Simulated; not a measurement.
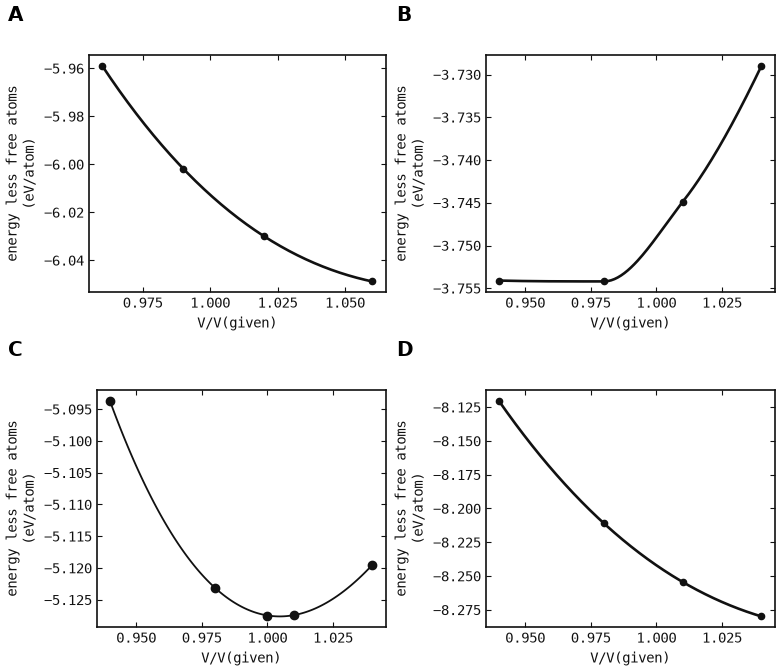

Each panel shows the energy less free atoms against V/V(given) for one of these solids: Ga₂Cu, P4/mmm (No. 123), 15.6 Å³/atom; Ga₂Pt, Fm-3m (No. 225), 17.2 Å³/atom; TaCuN₂, R-3m (No. 166), 12.4 Å³/atom; YSi₂, P6/mmm (No. 191), 17.5 Å³/atom.

Calculation: periodic Kohn-Sham DFT of a crystal at fixed atoms, scaled to the stated factor times the given cell; pressure positive in compression, energy less spherical unpolarised free atoms. Level: PBEsol.

Question: Which panel belongs to which solid?

Answer: A is YSi₂ (energy less free atoms from −6.0488 eV/atom to −5.9590 eV/atom); B is Ga₂Cu (energy less free atoms from −3.7542 eV/atom to −3.7290 eV/atom); C is Ga₂Pt (energy less free atoms from −5.1275 eV/atom to −5.0937 eV/atom, V0 17.29 Å³/atom, B0 131 GPa); D is TaCuN₂ (energy less free atoms from −8.2799 eV/atom to −8.1204 eV/atom).

For Ga₂Cu, limits of the calculation: shape and atomic fractions are frozen while scaling, which makes layered, chain and framework solids too stiff.

For Ga₂Pt, limits of the calculation: no spin-orbit coupling on heavy atoms.

For TaCuN₂, limits of the calculation: no spin-orbit coupling on heavy atoms; the volumes run don't bracket the minimum of the energy, so any equilibrium value is extrapolated; shape and atomic fractions are frozen while scaling, which makes layered, chain and framework solids too stiff.

For YSi₂, limits of the calculation: the volumes run don't bracket the minimum of the energy, so any equilibrium value is extrapolated; shape and atomic fractions are frozen while scaling, which makes layered, chain and framework solids too stiff.

Time and hardware: 17 timed runs behind this (inputs of 3 to 4 atoms) took 42 s to 4.7 min of wall time each (median 1.7 min), on one thread of Arm Neoverse V1 or Arm Neoverse V2. Launch command: `dft run input.yaml --threads 1 --pin off --max-ram 4096MiB --backend cpu --events-out ev --progress --plain --runs-dir out`. The hosts were shared, and the program was a development build.
